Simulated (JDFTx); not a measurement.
**Field calculation of Sn**

Sn (slab, 4 atoms in the cell), computed with Kohn-Sham DFT of a periodic cell, revPBE, PseudoDojo-SR-PBE-0.5-standard, no spin polarisation (JDFTx 1.7.0 (patched build)).

The structure derives from an entry of the Crystallography Open Database.

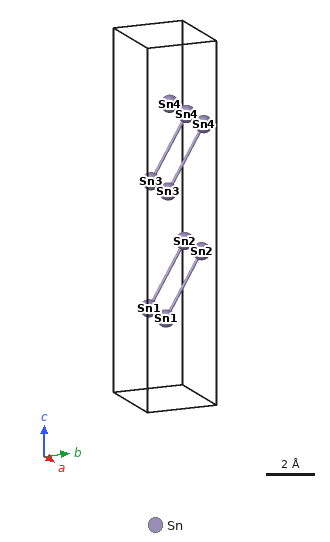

The structure as given in the input (ball-and-stick view of the 2 × 1 repeat of the cell, with the vacuum cut short, seen slightly off an axis; atoms are numbered from 1 in the order of the input). An atom can appear more than once, as a periodic image. Near neighbours in the periodic cell (some may lie outside the picture): Sn has 3 Sn at 3.18 Å; Sn has 4 Sn at 3.18 Å.

The input:
```
lattice \
    6.0121636655    -3.0060818327     0.0000000000 \
    0.0000000000     6.2764801729     0.0000000000 \
    0.0000000000     0.0000000000    44.1791446128
coords-type Lattice
ion Sn     0.2293872503     0.4587745005     0.3208062551 0
ion Sn     0.4587745005     0.9175490010     0.4402687517 0
ion Sn     0.6881617508     0.3763235016     0.5597312483 1
ion Sn     0.9175490010     0.8350980021     0.6791937449 1

ion-species pseudo/Sn.upf
elec-cutoff 36
elec-ex-corr gga-x-pbe-r gga-c-pbe
kpoint-folding 4 4 1
elec-smearing Fermi 0.0018374661
elec-n-bands 37
electronic-SCF nIterations 100 energyDiffThreshold 1e-08
electronic-minimize nIterations 30 energyDiffThreshold 1e-7
coulomb-interaction Slab 001
coulomb-truncation-embed 0.000000 0.000000 0.500000
electric-field 0 0 -0.00194469
converge-empty-states yes
forces-output-coords Cartesian

dump-name run.$VAR
dump End Ecomponents EigStats BandEigs Kpoints Forces Dipole
```

Run as:
```bash
jdftx -c 1 -i Sn.in -o Sn.out
```

The program's output:
```
*************** JDFTx 1.7.0 (patched build) ***************

Input parsed successfully to the following command list (including defaults):
[... the input with its defaults ...]

---------- Setting up symmetries ----------

Found 8 point-group symmetries of the bravais lattice
Found 2 space-group symmetries with basis
reduced to 2 space-group symmetries with electric field
Applied RMS atom displacement 2.12562e-10 bohrs to make symmetries exact.

---------- Initializing the Grid ----------
R =
[      6.01216     -3.00608            0  ]
[            0      6.27648            0  ]
[            0            0      44.1791  ]
unit cell volume = 1667.11
G =
[    1.04508   0.500534         -0  ]
[          0    1.00107          0  ]
[          0         -0   0.142221  ]
Minimum fftbox size, Smin = [  36  40  240  ]
Chosen fftbox size, S = [  40  40  240  ]

---------- Exchange Correlation functional ----------
Initialized LibXC exchange functional 'Revised PBE from Zhang & Yang'
Initialized LibXC correlation functional 'Perdew, Burke & Ernzerhof'

---------- Setting up pseudopotentials ----------
Width of ionic core gaussian charges (only for fluid interactions / plotting) set to 0

Reading pseudopotential file 'pseudo/Sn.upf':
  'Sn' pseudopotential, 'PBE' functional
  Generated using ONCVPSP code by D. R. Hamann
  14 valence electrons, 3 orbitals, 6 projectors, 1001 radial grid points, with lMax = 2
    4D    l: 2   occupation: 10.0   eigenvalue: -0.949566
    5S    l: 0   occupation:  2.0   eigenvalue: -0.387678
    5P    l: 1   occupation:  2.0   eigenvalue: -0.135764
  Core radius for overlap checks: 2.33 bohrs.

Initialized 1 species with 4 total atoms.

Folded 1 k-points by 4x4x1 to 16 k-points.

---------- Setting up k-points, bands, fillings ----------
Adding inversion symmetry to k-mesh for non-inversion-symmetric unit cell.
Reduced to 7 k-points under symmetry.
Computing the number of bands and number of electrons
Calculating initial fillings.
nElectrons:  56.000000   nBands: 37   nStates: 7

----- Setting up reduced wavefunction bases (one per k-point) -----
average nbasis = 17203.312 , ideal nbasis = 17199.349

---------- Setting up coulomb interaction ----------
Setting up double-sized grid for truncated Coulomb potentials:
R =
[      6.01216     -3.00608            0  ]
[            0      6.27648            0  ]
[            0            0      88.3583  ]
unit cell volume = 3334.22
G =
[    1.04508   0.500534         -0  ]
[          0    1.00107          0  ]
[          0         -0  0.0711103  ]
Chosen fftbox size, S = [  40  40  480  ]
Integer grid location selected as the embedding center:
   Grid: [  0  0  120  ]
   Lattice: [  0  0  0.5  ]
   Cartesian: [  0  0  22.0896  ]
Constructing Wigner-Seitz cell: 8 faces (6 quadrilaterals, 2 hexagons)
Range-separation parameter for embedded mesh potentials due to point charges: 0.541269 bohrs.
Initialized slab truncation along lattice direction 001

---------- Setting up 2D ewald sum ----------
Optimum gaussian width for ewald sums = 3.664596 bohr.
Real space sums over 255 unit cells with max indices [  8  7  0  ]
Reciprocal space sums over 81 terms with max indices [  4  4  0  ]

---------- Allocating electronic variables ----------
Initializing wave functions:  linear combination of atomic orbitals
Note: number of bands (37) exceeds available atomic orbitals (36)
Sn pseudo-atom occupations:   s ( 2 )  p ( 2 )  d ( 10 )
	FillingsUpdate:  mu: -0.249663545  nElectrons: 56.000000
LCAOMinimize: Iter:   0  F: -270.4996463141876575  |grad|_K:  3.907e-02  alpha:  1.000e+00
LCAOMinimize: 	Step increased F by 1.383401e+00, reducing alpha to 8.753230e-03.
	FillingsUpdate:  mu: -0.250067115  nElectrons: 56.000000
LCAOMinimize: Iter:   1  F: -270.6015342750788477  |grad|_K:  2.415e-02  alpha:  8.753e-03  linmin: -1.903e-01  cgtest:  1.024e+00
[... 22 lines of inner loops ...]
LCAOMinimize: 	Predicted alpha/alphaT>3.000000, increasing alphaT to 2.478853e-01.
	FillingsUpdate:  mu: -0.187303690  nElectrons: 56.000000
LCAOMinimize: Iter:  10  F: -270.6702505608048455  |grad|_K:  9.157e-06  alpha:  3.112e-01  linmin:  1.491e-04  cgtest: -4.217e-03
LCAOMinimize: Converged (|Delta F|<1.000000e-06 for 2 iters).

-------- Electronic minimization -----------
Will mix electronic density at each iteration.
	FillingsUpdate:  mu: -0.187303690  nElectrons: 56.000000
	FillingsUpdate:  mu: -0.200568734  nElectrons: 56.000000
SCF: Cycle:  0   F: -270.731184636464889   dF: -6.093e-02   |Residual|: 3.639e-02   |deigs|: 5.311e-02
	FillingsUpdate:  mu: -0.200069555  nElectrons: 56.000000
SCF: Cycle:  1   F: -270.741034701194167   dF: -9.850e-03   |Residual|: 2.217e-02   |deigs|: 3.302e-03
	FillingsUpdate:  mu: -0.197887768  nElectrons: 56.000000
SCF: Cycle:  2   F: -270.747586776131584   dF: -6.552e-03   |Residual|: 8.914e-03   |deigs|: 2.028e-03
	FillingsUpdate:  mu: -0.195659255  nElectrons: 56.000000
SCF: Cycle:  3   F: -270.748725096533917   dF: -1.138e-03   |Residual|: 6.019e-03   |deigs|: 2.545e-03
	FillingsUpdate:  mu: -0.192685321  nElectrons: 56.000000
SCF: Cycle:  4   F: -270.749409355990394   dF: -6.843e-04   |Residual|: 4.743e-03   |deigs|: 3.384e-03
	FillingsUpdate:  mu: -0.189017124  nElectrons: 56.000000
SCF: Cycle:  5   F: -270.749666852513599   dF: -2.575e-04   |Residual|: 3.464e-03   |deigs|: 4.140e-03
	FillingsUpdate:  mu: -0.185697983  nElectrons: 56.000000
SCF: Cycle:  6   F: -270.749807873213513   dF: -1.410e-04   |Residual|: 2.548e-03   |deigs|: 3.249e-03
	FillingsUpdate:  mu: -0.180901455  nElectrons: 56.000000
SCF: Cycle:  7   F: -270.749818249102020   dF: -1.038e-05   |Residual|: 2.002e-03   |deigs|: 4.821e-03
	FillingsUpdate:  mu: -0.176095468  nElectrons: 56.000000
SCF: Cycle:  8   F: -270.749820072597345   dF: -1.823e-06   |Residual|: 1.882e-03   |deigs|: 4.966e-03
	FillingsUpdate:  mu: -0.166970400  nElectrons: 56.000000
SCF: Cycle:  9   F: -270.749866132905879   dF: -4.606e-05   |Residual|: 1.521e-03   |deigs|: 9.082e-03
	FillingsUpdate:  mu: -0.160997956  nElectrons: 56.000000
SCF: Cycle: 10   F: -270.749889856775496   dF: -2.372e-05   |Residual|: 1.177e-03   |deigs|: 5.952e-03
	FillingsUpdate:  mu: -0.154476677  nElectrons: 56.000000
SCF: Cycle: 11   F: -270.749895658432024   dF: -5.802e-06   |Residual|: 7.268e-04   |deigs|: 6.565e-03
	FillingsUpdate:  mu: -0.154452604  nElectrons: 56.000000
SCF: Cycle: 12   F: -270.749891917890068   dF: +3.741e-06   |Residual|: 5.377e-04   |deigs|: 8.403e-05
	FillingsUpdate:  mu: -0.154069268  nElectrons: 56.000000
SCF: Cycle: 13   F: -270.749889622749777   dF: +2.295e-06   |Residual|: 4.782e-04   |deigs|: 3.825e-04
	FillingsUpdate:  mu: -0.153998936  nElectrons: 56.000000
SCF: Cycle: 14   F: -270.749889132941973   dF: +4.898e-07   |Residual|: 4.136e-04   |deigs|: 1.198e-04
	FillingsUpdate:  mu: -0.153007512  nElectrons: 56.000000
SCF: Cycle: 15   F: -270.749892413302632   dF: -3.280e-06   |Residual|: 3.099e-04   |deigs|: 1.003e-03
	FillingsUpdate:  mu: -0.151443088  nElectrons: 56.000000
SCF: Cycle: 16   F: -270.749898904580050   dF: -6.491e-06   |Residual|: 2.283e-04   |deigs|: 1.659e-03
	FillingsUpdate:  mu: -0.151556103  nElectrons: 56.000000
SCF: Cycle: 17   F: -270.749902698193750   dF: -3.794e-06   |Residual|: 1.697e-04   |deigs|: 1.842e-04
	FillingsUpdate:  mu: -0.151301879  nElectrons: 56.000000
SCF: Cycle: 18   F: -270.749903590365307   dF: -8.922e-07   |Residual|: 9.991e-05   |deigs|: 3.118e-04
	FillingsUpdate:  mu: -0.151147260  nElectrons: 56.000000
SCF: Cycle: 19   F: -270.749904001120569   dF: -4.108e-07   |Residual|: 4.254e-05   |deigs|: 2.496e-04
	FillingsUpdate:  mu: -0.151155458  nElectrons: 56.000000
SCF: Cycle: 20   F: -270.749904047114512   dF: -4.599e-08   |Residual|: 2.600e-05   |deigs|: 1.187e-04
	FillingsUpdate:  mu: -0.151137597  nElectrons: 56.000000
SCF: Cycle: 21   F: -270.749904060218512   dF: -1.310e-08   |Residual|: 1.356e-05   |deigs|: 1.289e-04
	FillingsUpdate:  mu: -0.151117863  nElectrons: 56.000000
SCF: Cycle: 22   F: -270.749904062140502   dF: -1.922e-09   |Residual|: 6.344e-06   |deigs|: 1.918e-04
	FillingsUpdate:  mu: -0.151107905  nElectrons: 56.000000
SCF: Cycle: 23   F: -270.749904062381404   dF: -2.409e-10   |Residual|: 3.804e-06   |deigs|: 3.087e-05
SCF: Converged (|Delta E|<1.000000e-08 for 2 iters).

Setting wave functions to eigenvectors of Hamiltonian
Converging empty states (this may take a while): |deigs|: 9.585e-05

# Ionic positions in lattice coordinates:
ion Sn   0.229387250250000   0.458774500500000   0.320806255100000 0
ion Sn   0.458774500500000   0.917549001000000   0.440268751700000 0
ion Sn   0.688161750800000   0.376323501600000   0.559731248300000 1
ion Sn   0.917549001050000   0.835098002100000   0.679193744900000 1

# Forces in Cartesian coordinates:
force Sn   0.000000000000000  -0.002559567486830   0.005495719607342 0
force Sn   0.000000000000000  -0.000725018425657  -0.012662294830582 0
force Sn   0.000000000000000   0.000747574683191   0.012591655377226 1
force Sn   0.000000000000000   0.002527051130913  -0.005542669216411 1

# Energy components:
   Eewald =    -1972.8040448178239785
Eexternal =       -0.0002541362399861
       EH =    -1738.2015865543869495
     Eloc =     3385.5045762773984279
      Enl =      -89.5581178086540604
      Exc =      -88.1875127504579410
 Exc_core =       44.5801453841925408
       KE =      187.9173091707383207
-------------------------------------
     Etot =     -270.7494852352334647
       TS =        0.0004188271479173
-------------------------------------
        F =     -270.7499040623814039

IonicMinimize: Iter:   0  F: -270.749904062381404  |grad|_K:  5.719e-03
IonicMinimize: None of the convergence criteria satisfied after 0 iterations.

#--- Lowdin population analysis ---
# oxidation-state Sn +0.027 +0.023 +0.021 +0.040

Dumping 'run.eigStats' ...
	eMin: -0.948703 at state 2 ( [ +0.000000 +0.500000 +0.000000 ] spin 0 )
	HOMO: -0.157087 at state 4 ( [ +0.250000 +0.250000 +0.000000 ] spin 0 )
	mu  : -0.151086
	LUMO: -0.148213 at state 2 ( [ +0.000000 +0.500000 +0.000000 ] spin 0 )
	eMax: +0.110767 at state 0 ( [ +0.000000 +0.000000 +0.000000 ] spin 0 )
	HOMO-LUMO gap: +0.008874
	Optical gap  : +0.029210 at state 6 ( [ +0.500000 +0.250000 +0.000000 ] spin 0 )
Done!
```

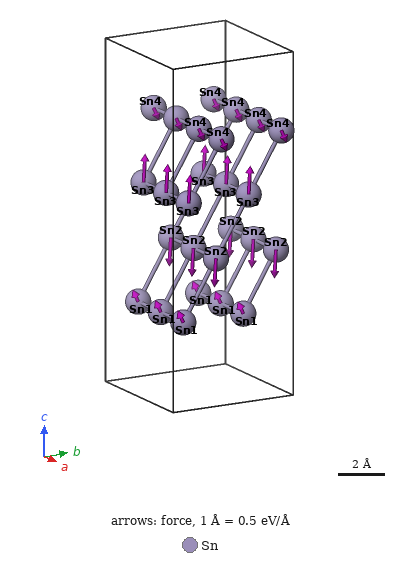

Forces on the atoms as pink arrows (ball-and-stick view of the 3 × 2 repeat of the cell, with the vacuum cut short, seen slightly off an axis; atoms are numbered from 1 in the order of the input). The largest act on Sn2, Sn3 (0.65 eV/Å); Sn1, Sn4 (0.31 eV/Å). 

Summary:

```json
{"quantity": "outcome", "value": "converged"}
{"quantity": "electrons treated", "value": "56"}
{"quantity": "free energy", "value": "−7367.4802 eV"}
{"quantity": "Fermi energy", "value": "−4.112 eV"}
{"quantity": "gap on the k-point mesh", "value": "none (metallic)"}
{"quantity": "largest force (length of the vector)", "value": "0.652 eV/Å"}
{"quantity": "dipole moment", "value": "0.33 D"}
{"quantity": "hardware", "value": "1 thread of Arm Neoverse V1, 24 GiB of memory available, shared host"}
{"quantity": "wall time", "value": "7.4 min"}
{"quantity": "peak memory", "value": "0.29 GiB"}
```

Notes:

Points of doubt noted for this run: coarse mesh; forces on coarse density grid; slab dipole by some per cent. The k-point mesh may be coarse for a cell of this size, so the results may not be converged.
